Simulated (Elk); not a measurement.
# Run report: CsI, single-point calculation

CsI (Fm-3m, 2 atoms in the cell), computed with DFT, LDA (Perdew-Wang), all-electron APW+lo, Dirac cores, scalar-relativistic bands; ground state, no spin polarisation (Elk 11.2.3 (patched build)).

The structure derives from a Materials Project entry.

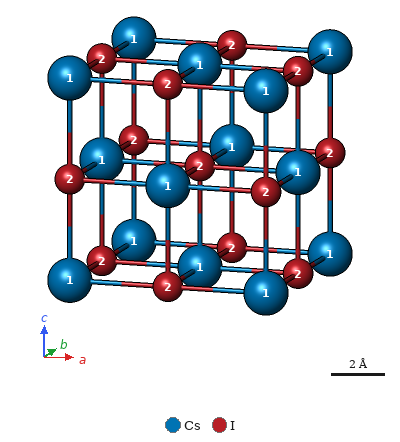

The structure (ball-and-stick view of the cell 4 times as large as that of the calculation, set on its symmetry axes, seen slightly off an axis; atoms are numbered from 1 in the order of the input). Near neighbours in the crystal (not all of them lie inside the picture): Cs has 6 I at 3.91 Å; I has 6 Cs at 3.91 Å.

## Input (elk.in)
```
tasks
  0

xctype
  3

rgkmax
  7.5

gmaxvr
  14.0

lmaxapw
  9

lmaxo
  7

lmaxi
  2

nrmtscf
  1.5

lradstp
  4

nempty
  5

epspot
  1e-06

epsengy
  0.0001

maxscl
  150

swidth
  0.001

sppath
  './'

avec
  0.00000000000 7.37953406069 7.37953406069
  7.37953406069 0.00000000000 7.37953406069
  7.37953406069 7.37953406069 0.00000000000

atoms
  2
  'Cs.in'
  1
  0.000000000000 0.000000000000 0.000000000000   0.000 0.000 0.000
  'I.in'
  1
  0.500000000000 0.500000000000 0.500000000000   0.000 0.000 0.000

ngridk
  6 6 6
```

Run as:
```bash
OMP_NUM_THREADS=1 elk
```

## Standard output
```
┌─────────────────────────────────┐
│ Elk code version 11.2.3 started │
└─────────────────────────────────┘

┌──────────────────┐
│ Current task : 0 │
└──────────────────┘

Warning(gndstate): core states of species 2 leak from the muffin-tin :   0.2031846789E-03

┌──────────────────┐
│ Elk code stopped │
└──────────────────┘
```

## INFO.OUT (set-up, first and last loops)
```
┌─────────────────────────┐
│ Elk code version 11.2.3 │
└─────────────────────────┘

All units are atomic (Hartree, Bohr, etc.)

┌─────────────────────────────────────────────────┐
│ Ground-state run starting from atomic densities │
└─────────────────────────────────────────────────┘

Lattice vectors :
   0.000000000       7.379534061       7.379534061
   7.379534061       0.000000000       7.379534061
   7.379534061       7.379534061       0.000000000

Reciprocal lattice vectors :
 -0.4257169393      0.4257169393      0.4257169393
  0.4257169393     -0.4257169393      0.4257169393
  0.4257169393      0.4257169393     -0.4257169393

Unit cell volume      :    803.7422910
Brillouin zone volume :   0.3086190888

Muffin-tin inner radius fraction :   0.1000000000E-01

Nuclei treated as point charges

Species : 1 (Cs)
 parameters loaded from : Cs.in
 name : caesium
 nuclear charge    :   -55.00000000
 electronic charge :    55.00000000
 atomic mass :    242271.8146
 muffin-tin radius :    2.800000000
 number of radial points in muffin-tin :   1049
 inner part over the whole radius :   0.9908559772E-02
 number on inner part of muffin-tin    :    757
 approximate nuclear radius :   0.9115647269E-04
 number of mesh points to nuclear radius :    395
 atomic positions (lattice), magnetic fields (Cartesian) :
  1 :   0.00000000  0.00000000  0.00000000    0.00000000  0.00000000  0.00000000

Species : 2 (I)
 parameters loaded from : I.in
 name : iodine
 nuclear charge    :   -53.00000000
 electronic charge :    53.00000000
 atomic mass :    231332.6972
 muffin-tin radius :    2.600000000
 number of radial points in muffin-tin :    897
 inner part over the whole radius :   0.9737588427E-02
 number on inner part of muffin-tin    :    645
 approximate nuclear radius :   0.9002358621E-04
 number of mesh points to nuclear radius :    338
 atomic positions (lattice), magnetic fields (Cartesian) :
  1 :   0.50000000  0.50000000  0.50000000    0.00000000  0.00000000  0.00000000

Total number of atoms per unit cell :    2
Total muffin-tin volume :    165.5744992
 ratio of muffin-tin to unit cell volume :   0.2060044632

Spin treatment :
 spin-unpolarised

Number of Bravais lattice symmetries :   48
Number of crystal symmetries         :   48
Crystal has inversion symmetry
Real symmetric eigensolver will be used

k-point grid :      6     6     6
k-point offset :    0.000000000       0.000000000       0.000000000
k-point set is reduced with full crystal symmetry group
Total number of k-points :       16

Muffin-tin radius times maximum |G+k| :    7.500000000
 using average radius
Maximum |G+k| for APW functions       :    2.777777778
Maximum (1/2)|G+k|²                   :    3.858024691
Maximum |G| for potential and density :    14.00000000
Constant for pseudocharge density :   10
 order of it for each species :   17  17
 order of it for pair densities of each species (exact exchange by exxq0 0: 18) :   12  10
Radial integration step length :    4

G-vector grid sizes :     48    48    48
Number of G-vectors :    37309

Maximum angular momentum used for
 APW functions            :    9
 outer part of muffin-tin :    7
 inner part of muffin-tin :    2

Total nuclear charge    :   -108.0000000
Total core charge       :    72.00000000
Total valence charge    :    36.00000000
Total excess charge     :    0.000000000
Total electronic charge :    108.0000000

Effective Wigner radius, rₛ :    1.211159905

Number of empty states         :     10
Total number of valence states :     29
Total number of core states    :     72

Third-order local-orbitals added for an l without core states : T
Total number of local-orbitals :     47

Exchange-correlation functional :      3     0     0
 Perdew-Wang/Ceperley-Alder, Phys. Rev. B 45, 13244 (1992)
 gradient requirement :    0
 local density approximation (LDA)

Smearing type :    3
 Fermi-Dirac
Smearing width :   0.1000000000E-02
Effective electronic temperature (K) :    315.7750248

Mixing type :    3
 Broyden mixing, J. Phys. A: Math. Gen. 17, L317 (1984)

Kohn-Sham potential initialised from atomic data

┌──────────────────────────────┐
│ Self-consistent loop started │
└──────────────────────────────┘

┌─────────────────┐
│ Loop number : 1 │
└─────────────────┘

Energies :
 Fermi                       :    -0.88941969516827E-01
 sum of occupied eigenvalues :     -9129.1843990541
 electron kinetic            :      15823.108536030
 core electron kinetic       :      15393.041241281
 Coulomb                     :     -30358.696275255
 Coulomb potential           :     -24462.203249814
 nuclear-nuclear             :     -1121.3861128055
 electron-nuclear            :     -34025.033310673
 Hartree                     :      4787.7231482242
 Madelung                    :     -18127.594650347
 xc potential                :     -490.08968526981
 exchange                    :     -352.01876767928
 correlation                 :     -10.406858838697
 electron entropic           :    -0.23437309226357E-11
 total energy                :     -14898.013365743

Charges :
 core                        :    72.00000000
 valence                     :    36.00000000
 interstitial                :    3.932050482
 muffin-tins (core leakage)
  species : 1 (Cs)
   atom 1                    :    52.95321884     (  0.1194546108E-04)
  species : 2 (I)
   atom 1                    :    51.11473068     (  0.2061786480E-03)
 total in muffin-tins        :    104.0679495
 total calculated charge     :    107.9997288
 total charge                :    108.0000000
 error                       :   0.2711785413E-03

[... loops left out ...]

┌──────────────────┐
│ Loop number : 15 │
└──────────────────┘

Energies :
 Fermi                       :     0.17458974324645E-01
 sum of occupied eigenvalues :     -9120.1339075223
 electron kinetic            :      15824.156940904
 core electron kinetic       :      15393.810508793
 Coulomb                     :     -30359.341970607
 Coulomb potential           :     -24463.586789811
 nuclear-nuclear             :     -1121.3861128055
 electron-nuclear            :     -34024.949612025
 Hartree                     :      4786.9937542237
 Madelung                    :     -18127.548575701
 xc potential                :     -480.70405861503
 exchange                    :     -352.00388052570
 correlation                 :     -10.404648167978
 electron entropic           :    -0.22885765647251E-11
 total energy                :     -14897.593558396

Charges :
 core                        :    72.00000000
 valence                     :    36.00000000
 interstitial                :    4.044495522
 muffin-tins (core leakage)
  species : 1 (Cs)
   atom 1                    :    52.99642227     (  0.1173611171E-04)
  species : 2 (I)
   atom 1                    :    50.95908220     (  0.2031846789E-03)
 total in muffin-tins        :    103.9555045
 total calculated charge     :    107.9997363
 total charge                :    108.0000000
 error                       :   0.2637158434E-03

┌──────────────────────────────┐
│ Self-consistent loop stopped │
└──────────────────────────────┘

Warning : core states of species 2 leak from the muffin-tin :   0.2031846789E-03

Wrote STATE.OUT
```

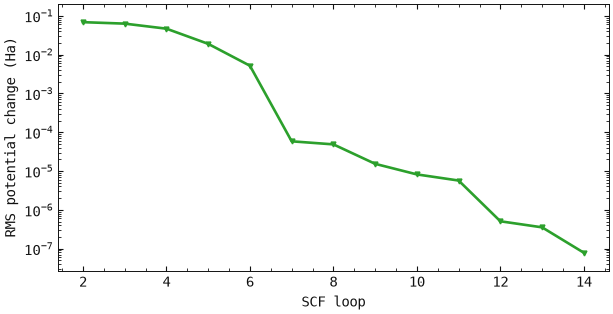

Convergence of the self-consistent field: RMS potential change against the SCF loop. The residual falls at every step.

## Summary

```json
{"quantity": "outcome", "value": "converged"}
{"quantity": "space group (tolerance 0.01 Å)", "value": "Fm-3m (225)"}
{"quantity": "total energy", "value": "−14897.593558 hartree"}
{"quantity": "Fermi energy", "value": "0.017459 hartree"}
{"quantity": "gap on the k-point mesh", "value": "3.54 eV"}
{"quantity": "hardware", "value": "1 thread of Intel Xeon @ 2.90GHz (Ice Lake), 64 GiB of memory available, shared host"}
{"quantity": "wall time", "value": "14 s"}
{"quantity": "peak memory", "value": "0.12 GiB"}
```

## Remarks

Warnings of the run: core states of species 2 leak from the muffin-tin.
